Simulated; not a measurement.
Ti6O and related structures: several calculations on one system

### Relaxation

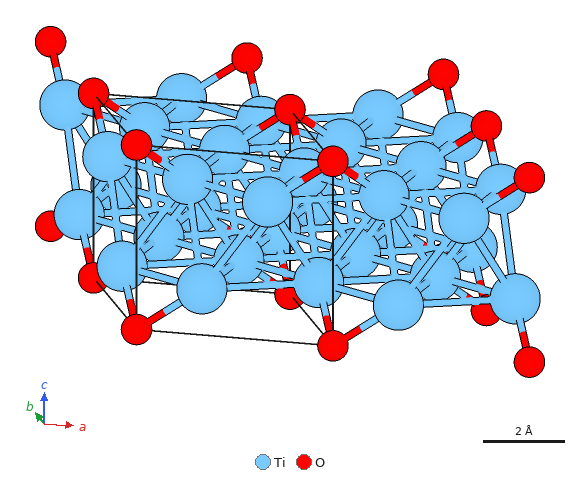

Starting structure of solid Ti$_{6}$O (set up in P-31m). The picture is a ball-and-stick view of the cell of the calculation, repeated 2 × 2 × 1 with one cell outlined, seen slightly off an axis.

The calculation used an electronic-structure code, DFT PBE, scalar-relativistic, plane waves, PAW.

The input:
```yaml
crystal:
  lattice:
    - [5.1299998608, 0.0, 0.0]
    - [-2.5649999304, 4.4427102009, 0.0]
    - [0.0, 0.0, 4.74]
  atoms:
    - { symbol: Ti, position: [0.333, 0.0, 0.25] }
    - { symbol: Ti, position: [0.0, 0.333, 0.25] }
    - { symbol: Ti, position: [0.667, 0.667, 0.25] }
    - { symbol: Ti, position: [0.0, 0.667, 0.75] }
    - { symbol: Ti, position: [0.667, 0.0, 0.75] }
    - { symbol: Ti, position: [0.333, 0.333, 0.75] }
    - { symbol: O, position: [0.0, 0.0, 0.0] }
basis:
  ecutwfc: 420
kpoints:
  mp_grid: { grid: [12, 12, 8] }
hamiltonian:
  xc: pbe
scf:
  occupations: { method: gaussian, width: 0.1 }
output:
  forces: true
  stress: true
  eigenvalues: true
relax:
  adjacent_minimum: "off"
  f_tol: 0.005
  max_steps: 80
  cell: { stress_tol: 0.05 }
```

Launched with:
```bash
dft run input.yaml --threads 2 --pin off --max-ram 5120MiB --backend cpu --events-out ev --progress --plain --runs-dir out
```

What does the optimiser find from here?

Answer. The largest moves relative to the cell, 0.050 Å, are those of Ti1, Ti2, Ti3, Ti4, Ti5 and Ti6. Ti4 goes roughly along [0 1 −3]. O stays in place. The drawn cell changes as follows: a = b 5.130 → 5.115 Å (−0.3 %), c 4.740 → 4.749 Å (+0.2 %); the volume changes by −0.4 %. Among the contacts that change: Ti1–Ti5 2.925 → 3.016 Å, Ti1–Ti4 2.921 → 2.838 Å, Ti1–Ti4 (another image) 2.921 → 2.997 Å, Ti1–Ti5 (another image) 2.925 → 2.858 Å. The space group stays P-31m (No. 162). The energy falls by 10.8 meV per atom in 4 accepted moves (5 points after the start). The largest force component goes from 0.48 to 0.0044 eV/Å. The pressure goes from −0.23 to −0.03 GPa. The SCF was repeated once at an unchanged geometry on a basis and grid sized afresh for the cell, which shifted the energy by less than 0.05 meV per atom at most. Cost: 2.2 min on 2 threads of Intel(R) Xeon(R) Platinum 8488C (Sapphire Rapids), on a shared host, peak memory 0.82 GiB.

Step by step:

```csv
step,"E − E(0), meV/atom","largest force component, eV/Å","pressure, GPa","volume, Å³/atom",note
0,0.00,0.4827,-0.23,15.433,
1,-2.38,0.2867,2.80,15.127,
2,-10.70,0.0578,-0.10,15.383,
3,-10.88,0.0111,0.07,15.360,
4,-10.87,0.0045,-0.03,15.372,
5,-10.83,0.0044,-0.03,15.372,"same geometry, new basis"
```

### Relaxation

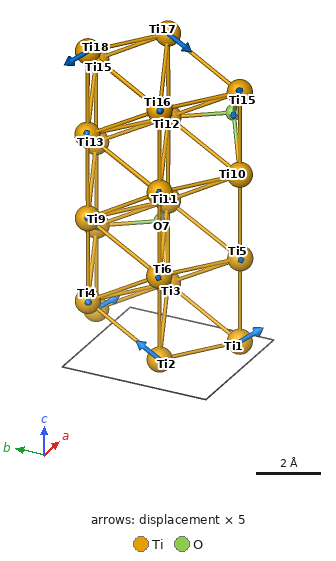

A relaxation of a slab of composition Ti8O (cut from the P-31m phase). The starting structure is drawn; blue arrows show the displacements, magnified 5 times.

A ball-and-stick model of the cell of the calculation, outlined in the plane, without the vacuum (origin shifted), seen from a free direction.

Case: (1 0 0) slab, atoms relaxed. The slab is the (1 0 0) face of Ti6O.

The calculation used an electronic-structure code, DFT PBE, scalar-relativistic, plane waves, PAW.

The input:
```yaml
crystal:
  lattice:
    - [4.7492081154, 0.0, 0.0]
    - [0.0, 5.1148919682, 0.0]
    - [0.0, 0.0, 25.3552304524]
  atoms:
    - { symbol: Ti, position: [0.7397348326, 0.8344302408, 0.2957969565] }
    - { symbol: Ti, position: [0.2602651674, 0.1655697592, 0.2957969565] }
    - { symbol: Ti, position: [0.7397348326, 0.3344302408, 0.3547977095] }
    - { symbol: Ti, position: [0.2602651674, 0.6655697592, 0.3547977095] }
    - { symbol: Ti, position: [0.7397348326, 0.8311395184, 0.4126486665] }
    - { symbol: Ti, position: [0.2602651674, 0.1688604816, 0.4126486665] }
    - { symbol: O, position: [0.0, 0.5, 0.4126486665] }
    - { symbol: Ti, position: [0.7397348326, 0.3344302408, 0.4704996235] }
    - { symbol: Ti, position: [0.2602651674, 0.6655697592, 0.4704996235] }
    - { symbol: Ti, position: [0.7397348326, 0.8344302408, 0.5295003765] }
    - { symbol: Ti, position: [0.2602651674, 0.1655697592, 0.5295003765] }
    - { symbol: Ti, position: [0.7397348326, 0.3311395184, 0.5873513335] }
    - { symbol: Ti, position: [0.2602651674, 0.6688604816, 0.5873513335] }
    - { symbol: O, position: [0.0, 0.0, 0.5873513335] }
    - { symbol: Ti, position: [0.7397348326, 0.8344302408, 0.6452022905] }
    - { symbol: Ti, position: [0.2602651674, 0.1655697592, 0.6452022905] }
    - { symbol: Ti, position: [0.7397348326, 0.3344302408, 0.7042030435] }
    - { symbol: Ti, position: [0.2602651674, 0.6655697592, 0.7042030435] }
basis:
  ecutwfc: 420
kpoints:
  mp_grid: { grid: [7, 7, 1] }
hamiltonian:
  xc: pbe
scf:
  occupations: { method: gaussian, width: 0.1 }
output:
  forces: true
  eigenvalues: true
  write_density: true
  write_potential: true
  elf: true
  volumetric_format: npy
relax:
  adjacent_minimum: "off"
  f_tol: 0.02
  max_steps: 60
efield:
  axis: 3
  dipole_correction: true
  ramp_width: 0.04
```

Run as
```bash
dft run input.yaml --threads 2 --pin off --max-ram 5120MiB --backend cpu --events-out ev --progress --plain --runs-dir out
```

> Which element moves most?

Titanium: up to 0.20 Å, against 0.05 Å for oxygen.

> What happened in the run?

The energy falls by 0.540 eV per cell of the calculation in 5 geometry steps. Largest force component: 0.75 eV/Å at the start, 0.006 eV/Å at the end. The largest moves relative to the layer's centre, 0.20 Å, are those of Ti1, Ti2, Ti17 and Ti18. Ti17 goes at 53° to the normal (−c side). Largest moves by element: Ti 0.20 Å, O 0.05 Å. The cell stays as it was. Near-neighbour distances that change, for instance: Ti17–Ti18 2.838 → 3.090 Å, Ti15–Ti17 2.963 → 2.747 Å, Ti15–Ti18 3.016 → 2.858 Å, Ti12–Ti17 2.963 → 2.809 Å. Among the angles between lasting bonds that change: Ti5–O7–Ti6 180.0° → 175.0°, Ti3–O7–Ti4 91.2° → 87.3°, Ti3–O7–Ti9 180.0° → 176.2°.

### A change

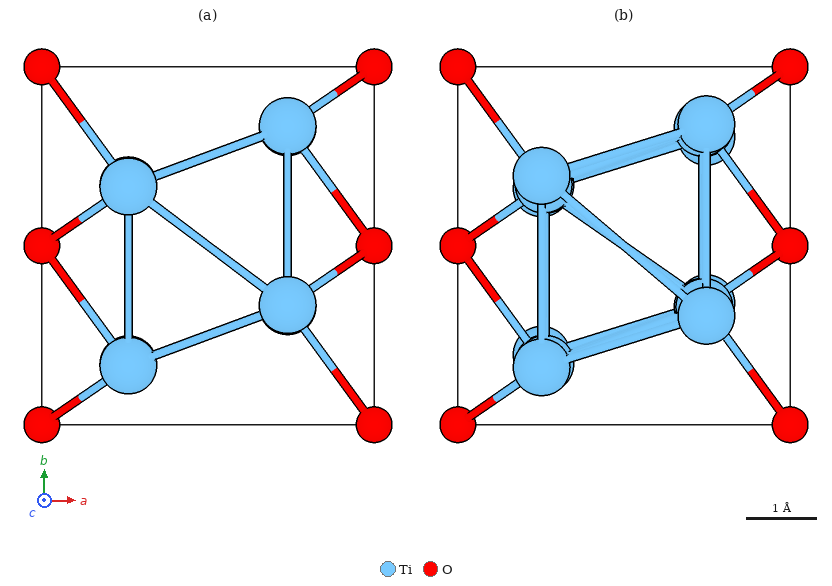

Left: a (1 0 0) slab of Ti$_{6}$O as cut from the relaxed bulk. Right: the same structure after one change, at the same scale. Style: ball-and-stick. Shown: the cell of the calculation, outlined in the plane, without the vacuum, along the c axis.

Level of theory: DFT PBE, scalar-relativistic, plane waves, PAW. Settings: plane-wave cutoff 420 eV; occupations gaussian; smearing width 0.1 eV; no spin polarisation. The k-mesh is chosen for each cell (7×7×8, 7×7×1).

The atoms of the slab are relaxed at the bulk's in-plane cell.

**And its effect?**

The slab isn't stoichiometric; relaxing it gains 0.182 J/m². The top spacing, between the Ti2 and Ti2 planes, goes from 1.50 to 1.37 Å (−8.1 %), the bottom one (Ti2 to Ti2) from 1.50 to 1.37 Å (−8.1 %). The lattice vectors keep their values. The largest moves relative to the layer's centre, 0.20 Å, are those of Ti atoms. Largest moves by element: Ti 0.20 Å, O 0.05 Å. Some distances before and after: Ti–Ti 2.838 → 2.838 to 3.090 Å, Ti–Ti 2.963 → 2.747 to 3.062 Å, Ti–Ti 3.016 → 2.858 to 3.038 Å, Ti–Ti 2.997 → 2.904 to 3.120 Å.
